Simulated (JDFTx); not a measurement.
Geometry relaxation, with input and output: AlN (part 2 of 2)

Continued. System: AlN (P6₃mc, 4 atoms in the cell). Method: Kohn-Sham DFT of a periodic cell, LDA, PseudoDojo-SR-LDA-0.4.1-standard, no spin polarisation (JDFTx 1.7.0 (patched build)); cutoff 1142.88 eV, 10×10×6 k-mesh, fermi-dirac of 0.05 eV. The structure derives from an entry of the Crystallography Open Database.

Geometry of the input (Å; fractional positions):
```
3.1130  0.0000  0.0000
-1.5565  2.6959  0.0000
0.0000  0.0000  4.9810
Al 0.6667  0.3333  0.5000
Al 0.3333  0.6667  0.0000
N  0.6667  0.3333  0.8800
N  0.3333  0.6667  0.3800
```

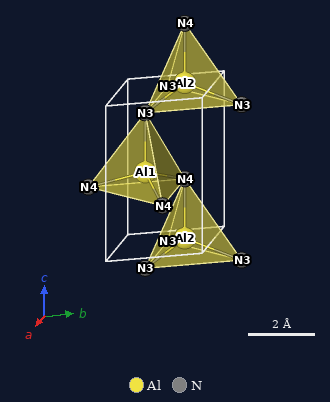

Fig. 1: The geometry at step 3 of the log (polyhedral view of the cell of the calculation, seen slightly off an axis; polyhedra are completed across the faces of the cell; atoms are numbered from 1 in the order of the input).

## The program's output, continued
```
# Energy components:
   Eewald =      -21.9132324630745146
       EH =        5.5721252402405392
     Eloc =      -15.8791929969670615
      Enl =       -1.4371735345473371
      Exc =       -8.5238005687943463
 Exc_core =        1.2096286761380943
       KE =       16.4937644936197856
-------------------------------------
     Etot =      -24.4778811533848355
       TS =        0.0000000000001454
-------------------------------------
        F =      -24.4778811533849812

LatticeMinimize: Iter:   2  F: -24.477881153384981  |grad|_K:  3.446e-03  alpha:  1.000e+00  linmin: -5.124e-01

#--- Lowdin population analysis ---
# oxidation-state Al +1.076 +1.076
# oxidation-state N -1.014 -1.014

-------- Electronic minimization -----------
Will mix electronic density at each iteration.
	FillingsUpdate:  mu: +0.300000000  nElectrons: 16.000000
	FillingsUpdate:  mu: +0.300000000  nElectrons: 16.000000
SCF: Cycle:  0   F: -24.477915876817033   dF: -8.826e-05   |Residual|: 1.976e-03   |deigs|: 8.107e-05
	FillingsUpdate:  mu: +0.300000000  nElectrons: 16.000000
SCF: Cycle:  1   F: -24.477919548706883   dF: -3.672e-06   |Residual|: 4.972e-04   |deigs|: 2.135e-04
	FillingsUpdate:  mu: +0.300000000  nElectrons: 16.000000
SCF: Cycle:  2   F: -24.477919711592349   dF: -1.629e-07   |Residual|: 2.037e-04   |deigs|: 1.831e-05
	FillingsUpdate:  mu: +0.300000000  nElectrons: 16.000000
SCF: Cycle:  3   F: -24.477919741292002   dF: -2.970e-08   |Residual|: 4.350e-05   |deigs|: 1.872e-05
	FillingsUpdate:  mu: +0.300000000  nElectrons: 16.000000
SCF: Cycle:  4   F: -24.477919747337712   dF: -6.046e-09   |Residual|: 1.887e-05   |deigs|: 5.619e-06
	FillingsUpdate:  mu: +0.300000000  nElectrons: 16.000000
SCF: Cycle:  5   F: -24.477919748931594   dF: -1.594e-09   |Residual|: 5.501e-06   |deigs|: 6.252e-06
	FillingsUpdate:  mu: +0.300000000  nElectrons: 16.000000
SCF: Cycle:  6   F: -24.477919749435085   dF: -5.035e-10   |Residual|: 3.271e-06   |deigs|: 8.166e-06
	FillingsUpdate:  mu: +0.300000000  nElectrons: 16.000000
SCF: Cycle:  7   F: -24.477919749602222   dF: -1.671e-10   |Residual|: 2.869e-06   |deigs|: 8.811e-06
SCF: Converged (|Delta E|<1.000000e-09 for 2 iters).

Setting wave functions to eigenvectors of Hamiltonian
# Lattice vectors:
R =
[      5.82188     -2.91094            0  ]
[            0      5.04189            0  ]
[            0            0      9.32535  ]
unit cell volume = 273.73

# Strain tensor in Cartesian coordinates:
[    -0.010342            0            0  ]
[            0    -0.010342            0  ]
[            0            0   -0.0092824  ]

# Stress tensor in Cartesian coordinates [Eh/a0^3]:
[ -4.43264e-06            0            0  ]
[            0 -4.43264e-06            0  ]
[            0            0 -5.77478e-06  ]

# Ionic positions in lattice coordinates:
ion Al   0.666666666666667   0.333333333333333   0.499256577116862 1
ion Al   0.333333333333333   0.666666666666667  -0.000743422883138 1
ion N   0.666666666666667   0.333333333333333   0.880743422883138 1
ion N   0.333333333333333   0.666666666666667   0.380743422883138 1

# Forces in Cartesian coordinates:
force Al  -0.000000000000000   0.000000000000000  -0.000430684448406 1
force Al  -0.000000000000000   0.000000000000000  -0.000430684448406 1
force N   0.000000000000000   0.000000000000000   0.000430184322967 1
force N   0.000000000000000   0.000000000000000   0.000430184322967 1

# Energy components:
   Eewald =      -21.9629573162032408
       EH =        5.5592999777403618
     Eloc =      -15.8351546989742982
      Enl =       -1.4387149351099089
      Exc =       -8.5330647382159697
 Exc_core =        1.2096289896488808
       KE =       16.5230429715124636
-------------------------------------
     Etot =      -24.4779197496017069
       TS =        0.0000000000005142
-------------------------------------
        F =      -24.4779197496022221

LatticeMinimize: Iter:   3  F: -24.477919749602222  |grad|_K:  9.315e-04  alpha:  1.000e+00  linmin:  8.130e-01

#--- Lowdin population analysis ---
# oxidation-state Al +1.079 +1.079
# oxidation-state N -1.016 -1.016

-------- Electronic minimization -----------
Will mix electronic density at each iteration.
	FillingsUpdate:  mu: +0.300000000  nElectrons: 16.000000
	FillingsUpdate:  mu: +0.300000000  nElectrons: 16.000000
SCF: Cycle:  0   F: -24.477921353921698   dF: -3.580e-06   |Residual|: 3.443e-04   |deigs|: 7.334e-06
	FillingsUpdate:  mu: +0.300000000  nElectrons: 16.000000
SCF: Cycle:  1   F: -24.477921571092502   dF: -2.172e-07   |Residual|: 1.476e-04   |deigs|: 2.675e-05
	FillingsUpdate:  mu: +0.300000000  nElectrons: 16.000000
SCF: Cycle:  2   F: -24.477921600465979   dF: -2.937e-08   |Residual|: 5.176e-05   |deigs|: 9.111e-06
	FillingsUpdate:  mu: +0.300000000  nElectrons: 16.000000
SCF: Cycle:  3   F: -24.477921606933339   dF: -6.467e-09   |Residual|: 1.225e-05   |deigs|: 5.731e-06
	FillingsUpdate:  mu: +0.300000000  nElectrons: 16.000000
SCF: Cycle:  4   F: -24.477921608700537   dF: -1.767e-09   |Residual|: 4.492e-06   |deigs|: 5.235e-06
	FillingsUpdate:  mu: +0.300000000  nElectrons: 16.000000
SCF: Cycle:  5   F: -24.477921609267220   dF: -5.667e-10   |Residual|: 2.460e-06   |deigs|: 8.103e-06
	FillingsUpdate:  mu: +0.300000000  nElectrons: 16.000000
SCF: Cycle:  6   F: -24.477921609459841   dF: -1.926e-10   |Residual|: 4.894e-07   |deigs|: 9.865e-06
SCF: Converged (|Delta E|<1.000000e-09 for 2 iters).

Setting wave functions to eigenvectors of Hamiltonian
# Lattice vectors:
R =
[      5.82383     -2.91192            0  ]
[            0      5.04359            0  ]
[            0            0      9.32735  ]
unit cell volume = 273.973

# Strain tensor in Cartesian coordinates:
[   -0.0100096            0            0  ]
[            0   -0.0100096            0  ]
[            0            0  -0.00906974  ]

# Stress tensor in Cartesian coordinates [Eh/a0^3]:
[ -1.15011e-07            0            0  ]
[            0 -1.15011e-07            0  ]
[            0            0  5.24614e-06  ]

# Ionic positions in lattice coordinates:
ion Al   0.666666666666667   0.333333333333333   0.499079078985461 1
ion Al   0.333333333333333   0.666666666666667  -0.000920921014539 1
ion N   0.666666666666667   0.333333333333333   0.880920921014539 1
ion N   0.333333333333333   0.666666666666667   0.380920921014539 1

# Forces in Cartesian coordinates:
force Al   0.000000000000000   0.000000000000000   0.000000165880788 1
force Al   0.000000000000000   0.000000000000000   0.000000165880788 1
force N   0.000000000000000  -0.000000000000000   0.000000370857517 1
force N   0.000000000000000   0.000000000000000   0.000000370857517 1

# Energy components:
   Eewald =      -21.9564577956279550
       EH =        5.5610064271834050
     Eloc =      -15.8408766815258026
      Enl =       -1.4385540850404297
      Exc =       -8.5318471883733089
 Exc_core =        1.2096289480554012
       KE =       16.5191787658693272
-------------------------------------
     Etot =      -24.4779216094593650
       TS =        0.0000000000004759
-------------------------------------
        F =      -24.4779216094598411

LatticeMinimize: Iter:   4  F: -24.477921609459841  |grad|_K:  2.193e-04  alpha:  1.000e+00  linmin:  5.949e-02

#--- Lowdin population analysis ---
# oxidation-state Al +1.079 +1.079
# oxidation-state N -1.016 -1.016

-------- Electronic minimization -----------
Will mix electronic density at each iteration.
	FillingsUpdate:  mu: +0.300000000  nElectrons: 16.000000
	FillingsUpdate:  mu: +0.300000000  nElectrons: 16.000000
SCF: Cycle:  0   F: -24.477921760776880   dF: -6.867e-08   |Residual|: 5.005e-05   |deigs|: 6.409e-06
	FillingsUpdate:  mu: +0.300000000  nElectrons: 16.000000
SCF: Cycle:  1   F: -24.477921767719739   dF: -6.943e-09   |Residual|: 2.947e-05   |deigs|: 5.285e-06
	FillingsUpdate:  mu: +0.300000000  nElectrons: 16.000000
SCF: Cycle:  2   F: -24.477921768803572   dF: -1.084e-09   |Residual|: 1.502e-05   |deigs|: 8.660e-06
	FillingsUpdate:  mu: +0.300000000  nElectrons: 16.000000
SCF: Cycle:  3   F: -24.477921769127878   dF: -3.243e-10   |Residual|: 4.514e-06   |deigs|: 1.043e-05
	FillingsUpdate:  mu: +0.300000000  nElectrons: 16.000000
SCF: Cycle:  4   F: -24.477921769175097   dF: -4.722e-11   |Residual|: 4.827e-06   |deigs|: 9.737e-06
SCF: Converged (|Delta E|<1.000000e-09 for 2 iters).

Setting wave functions to eigenvectors of Hamiltonian
# Lattice vectors:
R =
[      5.82385     -2.91193            0  ]
[            0       5.0436            0  ]
[            0            0      9.32604  ]
unit cell volume = 273.936

# Strain tensor in Cartesian coordinates:
[   -0.0100064            0            0  ]
[            0   -0.0100064            0  ]
[            0            0   -0.0092093  ]

# Stress tensor in Cartesian coordinates [Eh/a0^3]:
[  -3.1379e-07            0            0  ]
[            0  -3.1379e-07            0  ]
[            0            0  3.07317e-06  ]

# Ionic positions in lattice coordinates:
ion Al   0.666666666666667   0.333333333333333   0.499078834053599 1
ion Al   0.333333333333333   0.666666666666667  -0.000921165946401 1
ion N   0.666666666666667   0.333333333333333   0.880921165946401 1
ion N   0.333333333333333   0.666666666666667   0.380921165946401 1

# Forces in Cartesian coordinates:
force Al  -0.000000000000000  -0.000000000000000  -0.000034411793513 1
force Al  -0.000000000000000  -0.000000000000000  -0.000034411793513 1
force N  -0.000000000000000   0.000000000000000   0.000030427020258 1
force N  -0.000000000000000   0.000000000000000   0.000030427020258 1

# Energy components:
   Eewald =      -21.9574230896037292
       EH =        5.5607934430965971
     Eloc =      -15.8400558298698257
      Enl =       -1.4385992114193156
      Exc =       -8.5320322240357083
 Exc_core =        1.2096289541951752
       KE =       16.5197661884622100
-------------------------------------
     Etot =      -24.4779217691746034
       TS =        0.0000000000004932
-------------------------------------
        F =      -24.4779217691750972

LatticeMinimize: Iter:   5  F: -24.477921769175097  |grad|_K:  1.450e-04  alpha:  1.000e+00  linmin: -9.929e-01

#--- Lowdin population analysis ---
# oxidation-state Al +1.079 +1.079
# oxidation-state N -1.016 -1.016

-------- Electronic minimization -----------
Will mix electronic density at each iteration.
	FillingsUpdate:  mu: +0.300000000  nElectrons: 16.000000
	FillingsUpdate:  mu: +0.300000000  nElectrons: 16.000000
SCF: Cycle:  0   F: -24.477921868685932   dF: -9.765e-08   |Residual|: 6.071e-05   |deigs|: 6.500e-06
	FillingsUpdate:  mu: +0.300000000  nElectrons: 16.000000
SCF: Cycle:  1   F: -24.477921877425491   dF: -8.740e-09   |Residual|: 3.288e-05   |deigs|: 5.341e-06
	FillingsUpdate:  mu: +0.300000000  nElectrons: 16.000000
SCF: Cycle:  2   F: -24.477921878912412   dF: -1.487e-09   |Residual|: 1.234e-05   |deigs|: 5.713e-06
	FillingsUpdate:  mu: +0.300000000  nElectrons: 16.000000
SCF: Cycle:  3   F: -24.477921879206384   dF: -2.940e-10   |Residual|: 4.767e-06   |deigs|: 6.187e-06
	FillingsUpdate:  mu: +0.300000000  nElectrons: 16.000000
SCF: Cycle:  4   F: -24.477921879273850   dF: -6.747e-11   |Residual|: 1.842e-06   |deigs|: 9.497e-06
SCF: Converged (|Delta E|<1.000000e-09 for 2 iters).

Setting wave functions to eigenvectors of Hamiltonian
# Lattice vectors:
R =
[      5.82399     -2.91199            0  ]
[            0      5.04372            0  ]
[            0            0      9.32449  ]
unit cell volume = 273.903

# Strain tensor in Cartesian coordinates:
[  -0.00998337            0            0  ]
[            0  -0.00998337            0  ]
[            0            0  -0.00937374  ]

# Stress tensor in Cartesian coordinates [Eh/a0^3]:
[  -4.2588e-07            0            0  ]
[            0  -4.2588e-07            0  ]
[            0            0  8.23643e-07  ]

# Ionic positions in lattice coordinates:
ion Al   0.666666666666667   0.333333333333333   0.499067603324276 1
ion Al   0.333333333333333   0.666666666666667  -0.000932396675724 1
ion N   0.666666666666667   0.333333333333333   0.880932396675724 1
ion N   0.333333333333333   0.666666666666667   0.380932396675724 1

# Forces in Cartesian coordinates:
force Al  -0.000000000000000  -0.000000000000000  -0.000053197680045 1
force Al  -0.000000000000000  -0.000000000000000  -0.000053197680045 1
force N   0.000000000000000  -0.000000000000000   0.000053165546170 1
force N  -0.000000000000000  -0.000000000000000   0.000053165546170 1

# Energy components:
   Eewald =      -21.9582723581278572
       EH =        5.5605988960346791
     Eloc =      -15.8393111362484387
      Enl =       -1.4386400936023749
      Exc =       -8.5321912033971294
 Exc_core =        1.2096289595931917
       KE =       16.5202650564745888
-------------------------------------
     Etot =      -24.4779218792733353
       TS =        0.0000000000005143
-------------------------------------
        F =      -24.4779218792738504

LatticeMinimize: Iter:   6  F: -24.477921879273850  |grad|_K:  1.146e-04  alpha:  1.000e+00  linmin: -8.092e-01
LatticeMinimize: Converged (|Delta F|<1.000000e-06 for 2 iters).

#--- Lowdin population analysis ---
# oxidation-state Al +1.079 +1.079
# oxidation-state N -1.016 -1.016

Dumping 'run.eigStats' ...
	eMin: -0.296283 at state 0 ( [ +0.000000 +0.000000 +0.000000 ] spin 0 )
	HOMO: +0.262167 at state 0 ( [ +0.000000 +0.000000 +0.000000 ] spin 0 )
	mu  : +0.300000
	LUMO: +0.427297 at state 0 ( [ +0.000000 +0.000000 +0.000000 ] spin 0 )
	eMax: +0.746930 at state 0 ( [ +0.000000 +0.000000 +0.000000 ] spin 0 )
	HOMO-LUMO gap: +0.165130
	Optical gap  : +0.165130 at state 0 ( [ +0.000000 +0.000000 +0.000000 ] spin 0 )
Done!
```

## Trajectory as extended XYZ (Å, eV, eV/Å), 7 frames, from step=0 to step=6
```
4
Lattice="3.1130 0.0000 0.0000 -1.5565 2.6959 0.0000 0.0000 0.0000 4.9810" Properties=species:S:1:pos:R:3:forces:R:3 step=0 energy=-666.05430
Al    1.5565    0.8986    2.4905    0.0000   0.0000  -0.1142
Al    0.0000    1.7973    0.0000    0.0000   0.0000  -0.1142
N     1.5565    0.8986    4.3833    0.0000   0.0000   0.1142
N     0.0000    1.7973    1.8928    0.0000   0.0000   0.1142
4
Lattice="3.1085 0.0000 0.0000 -1.5543 2.6921 0.0000 0.0000 0.0000 4.9758" Properties=species:S:1:pos:R:3:forces:R:3 step=1 energy=-666.06044
Al    1.5543    0.8974    2.4867    0.0000   0.0000  -0.0821
Al    0.0000    1.7947   -0.0012    0.0000   0.0000  -0.0821
N     1.5543    0.8974    4.3799    0.0000   0.0000   0.0823
N     0.0000    1.7947    1.8920    0.0000   0.0000   0.0823
4
Lattice="3.0871 0.0000 0.0000 -1.5435 2.6735 0.0000 0.0000 0.0000 4.9484" Properties=species:S:1:pos:R:3:forces:R:3 step=2 energy=-666.07708
Al    1.5435    0.8912    2.4690    0.0000   0.0000   0.0299
Al    0.0000    1.7823   -0.0052    0.0000   0.0000   0.0299
N     1.5435    0.8912    4.3598    0.0000   0.0000  -0.0298
N     0.0000    1.7823    1.8856    0.0000   0.0000  -0.0298
4
Lattice="3.0808 0.0000 0.0000 -1.5404 2.6681 0.0000 0.0000 0.0000 4.9348" Properties=species:S:1:pos:R:3:forces:R:3 step=3 energy=-666.07813
Al    1.5404    0.8894    2.4637    0.0000   0.0000  -0.0221
Al    0.0000    1.7787   -0.0037    0.0000   0.0000  -0.0221
N     1.5404    0.8894    4.3463    0.0000   0.0000   0.0221
N     0.0000    1.7787    1.8789    0.0000   0.0000   0.0221
4
Lattice="3.0818 0.0000 0.0000 -1.5409 2.6690 0.0000 0.0000 0.0000 4.9358" Properties=species:S:1:pos:R:3:forces:R:3 step=4 energy=-666.07818
Al    1.5409    0.8897    2.4634    0.0000   0.0000   0.0000
Al    0.0000    1.7793   -0.0045    0.0000   0.0000   0.0000
N     1.5409    0.8897    4.3481    0.0000   0.0000   0.0000
N     0.0000    1.7793    1.8802    0.0000   0.0000   0.0000
4
Lattice="3.0818 0.0000 0.0000 -1.5409 2.6690 0.0000 0.0000 0.0000 4.9351" Properties=species:S:1:pos:R:3:forces:R:3 step=5 energy=-666.07818
Al    1.5409    0.8897    2.4630    0.0000   0.0000  -0.0018
Al    0.0000    1.7793   -0.0045    0.0000   0.0000  -0.0018
N     1.5409    0.8897    4.3475    0.0000   0.0000   0.0016
N     0.0000    1.7793    1.8799    0.0000   0.0000   0.0016
4
Lattice="3.0819 0.0000 0.0000 -1.5410 2.6690 0.0000 0.0000 0.0000 4.9343" Properties=species:S:1:pos:R:3:forces:R:3 step=6 energy=-666.07819
Al    1.5410    0.8897    2.4626    0.0000   0.0000  -0.0027
Al    0.0000    1.7793   -0.0046    0.0000   0.0000  -0.0027
N     1.5410    0.8897    4.3468    0.0000   0.0000   0.0027
N     0.0000    1.7793    1.8796    0.0000   0.0000   0.0027
```

## Results in brief

| quantity | value |
| --- | --- |
| outcome | converged |
| space group (tolerance 0.01 Å) | P6₃mc (186) |
| electrons treated | 16 |
| free energy | −666.0782 eV |
| gap on the k-point mesh | 4.49 eV |
| pressure | 0.00 GPa |
| final volume | 40.59 Å³ |
| largest force (length of the vector) at the end | 0.003 eV/Å |
| final cell | a = 3.082 Å, b = 3.082 Å, c = 4.934 Å, α = 90.00°, β = 90.00°, γ = 120.00° |
| hardware | 1 thread of Arm Neoverse V2, 24 GiB of memory available, shared host |
